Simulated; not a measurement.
Read the following structure.

```yaml
crystal:
  lattice:
    - [3.12137, 0.00000, 0.00000]
    - [-1.56068, 2.70318, 0.00000]
    - [0.00000, 0.00000, 14.98830]
  atoms:
    - { symbol: Mo, position: [0.66667, 0.33333, 0.25000] }
    - { symbol: Mo, position: [0.33333, 0.66667, 0.75000] }
    - { symbol: S, position: [0.66667, 0.33333, 0.64429] }
    - { symbol: S, position: [0.33333, 0.66667, 0.35571] }
    - { symbol: S, position: [0.66667, 0.33333, 0.85571] }
    - { symbol: S, position: [0.33333, 0.66667, 0.14429] }
```

**Give a crystallographic description of this input.**

The structure is one of MoS$_{2}$. It belongs to space group P6_3/mmc (No. 194) and has a primitive hexagonal lattice. This arrangement goes by the name 2H molybdenite (MoS₂) type. The cell comprises 2 formula units: 2 Mo, 4 S. The Mo atoms are each bonded to six S in a trigonal prismatic arrangement at 2.40 Å. The neighbours of S are three Mo in a trigonal pyramidal arrangement at 2.40 Å. Some metal-metal contacts may not be counted. The contacts within bonding distance build MoS2 layers parallel to (001).

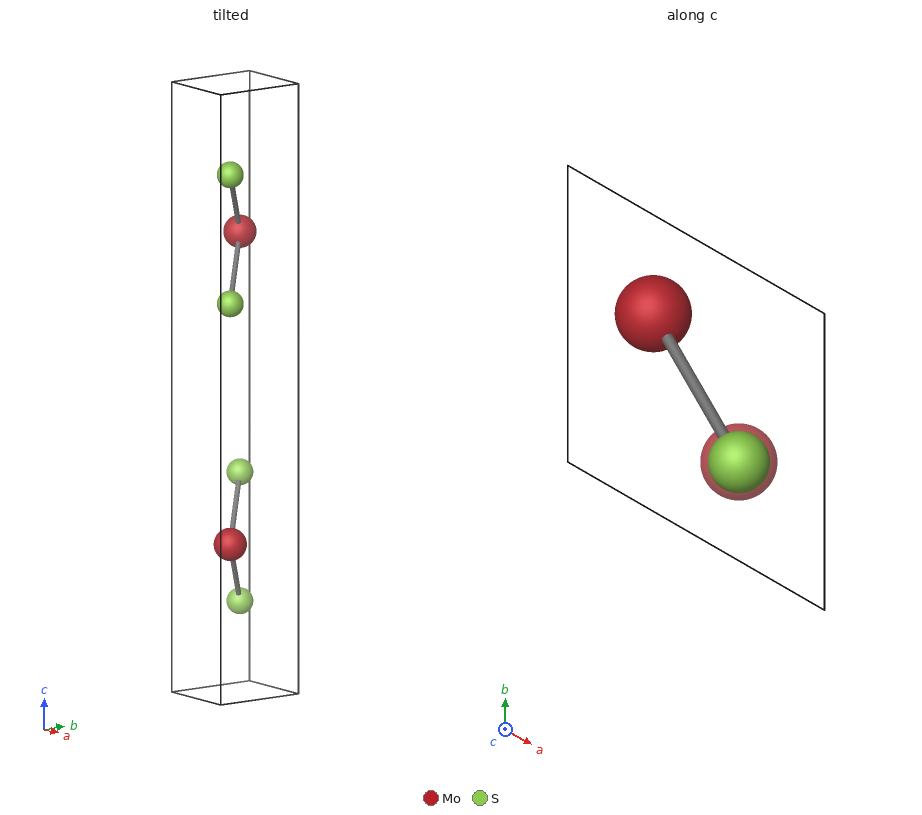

Structure drawing (ball-and-stick), viewed slightly off an axis and along the c axis. The parallelepiped is the conventional unit cell.

The initial geometry was a structure listed in the Materials Project. Later steps of the study changed the cell or its atoms. It was run through an electronic-structure code as a DFT input.

Timing: the run behind this (6 atoms in its input, 3 SCF iterations) needed 24 s (wall time) on one thread of Intel Xeon Platinum 8259CL (Skylake/Cascade Lake), with a peak memory of 0.49 GiB. Launch command: `dft run input.yaml --threads 1 --pin off --max-ram 2560MiB --backend cpu --events-out ev --progress --plain --runs-dir out`. The host was shared with other jobs. The program was a development build.
